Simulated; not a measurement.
Zn8AgS8 (cell charge +1, with a compensating background) (cell with a defect)

The calculation's input:

```
crystal:
  lattice:
    - [5.4423087469, 0.0, 5.4423087469]
    - [0.0, -5.4423087469, 5.4423087469]
    - [5.4423087469, -5.4423087469, 0.0]
  atoms:
    - { symbol: Zn, position: [0.5, 1.0, 0.0] }
    - { symbol: Zn, position: [0.5, 0.5, 0.0] }
    - { symbol: Zn, position: [0.0, 1.0, 0.0] }
    - { symbol: Zn, position: [0.0, 0.5, 0.0] }
    - { symbol: Zn, position: [0.5, 1.0, 0.5] }
    - { symbol: Zn, position: [0.5, 0.5, 0.5] }
    - { symbol: Zn, position: [0.0, 1.0, 0.5] }
    - { symbol: Zn, position: [0.0, 0.5, 0.5] }
    - { symbol: S, position: [0.375, 0.875, 0.375] }
    - { symbol: S, position: [0.375, 0.375, 0.375] }
    - { symbol: S, position: [0.875, 0.875, 0.375] }
    - { symbol: S, position: [0.875, 0.375, 0.375] }
    - { symbol: S, position: [0.375, 0.875, 0.875] }
    - { symbol: S, position: [0.375, 0.375, 0.875] }
    - { symbol: S, position: [0.875, 0.875, 0.875] }
    - { symbol: S, position: [0.875, 0.375, 0.875] }
    - { symbol: Ag, position: [0.7735058585, 0.725649803, 0.7254107883] }
total_charge: 1
basis:
  ecutwfc: 420
  xc_grid: 2
kpoints:
  mp_grid: { grid: [2, 2, 2], shift: [0.0, 0.0, 0.0] }
hamiltonian:
  xc: pbe
scf:
  occupations: { method: gaussian, width: 0.02 }
output:
  forces: true
  stress: false
  eigenvalues: true
  write_density: true
  write_potential: true
  elf: true
  volumetric_format: npy
relax:
  adjacent_minimum: "off"
  f_tol: 0.02
  max_steps: 60
```

Command:

```sh
dft run input.yaml --threads 4 --pin off --max-ram 10240MiB --backend cpu --events-out ev --progress --plain --runs-dir out
```

The fields are those of the run's last geometry, not of the input's.

The calculation used DFT PBE, scalar-relativistic, plane waves, PAW.

The density is the valence pseudo-density of a PAW calculation; it isn't the true density close to the nuclei.

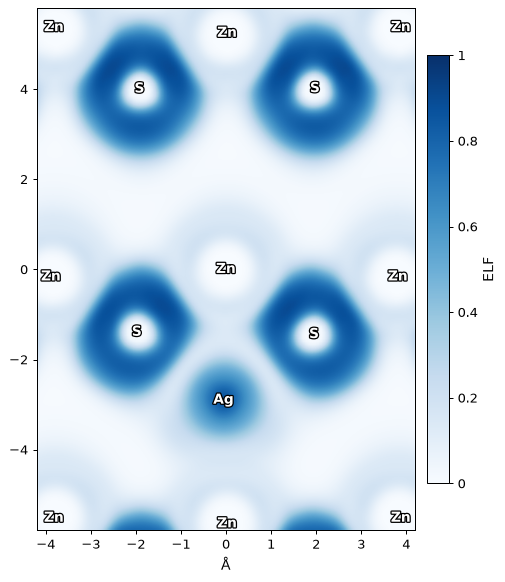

Figure 1. Electron localisation function on the (011̄) plane of the calculation cell.

**Read the bonding off the picture.**

The plane passes through Zn, S and Ag nuclei.
Zn–S (2.26 Å): the ELF peaks at about 0.90 in the valence shell of S, 0.8 Å from its nucleus, and is about 0.55 at the midpoint.
Ag–S (2.45 Å): the ELF peaks at about 0.75 in the valence shell of S, 0.8 Å from its nucleus, and drops to about 0.15 between the two atoms.
Zn–S (2.30 Å): the ELF peaks at about 0.90 in the valence shell of S, 0.8 Å from its nucleus, and is about 0.60 at the midpoint.
Zn–S (2.42 Å): the ELF peaks at about 0.90 in the valence shell of S, 0.8 Å from its nucleus, and is about 0.55 at the midpoint.
Zn–S (2.43 Å): the ELF peaks at about 0.90 in the valence shell of S, 0.8 Å from its nucleus, and is about 0.55 at the midpoint.
The features right at Ag lie inside the PAW spheres, where the map follows smoothed inner orbitals and isn't to be read closely.

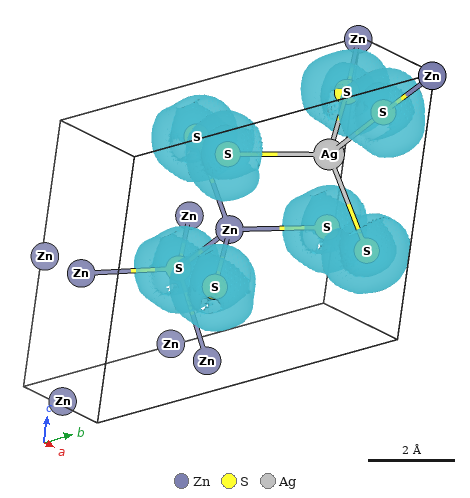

Figure 2. Isosurface of the ELF at 0.8 (cyan), seen slightly off an axis. Core shells and regions of very low density are left out. Sticks mark near contacts.

**Describe the localisation domains.**

The surface consists of eight regions wrapped around S (the valence shell of each), counted in one cell of 17 atoms. Any copies at cell faces, edges or corners count once.


 Ag–S (2.44 Å): the ELF peaks at about 0.75 in the valence shell of S, 0.8 Å from its nucleus, and drops to about 0.15 between the two atoms.

**Does the calculation give a band gap?**

It is gapped, with a Kohn–Sham gap of 1.4 eV at the computed k-points, an upper bound to the gap of this method.

Run time: a run of the PBE relaxation behind this (17 atoms in its input) took 43 s on 4 threads of AMD EPYC 7B13 (Zen 3), with a peak memory of 1.2 GiB. The host was shared, and the program was a development build.
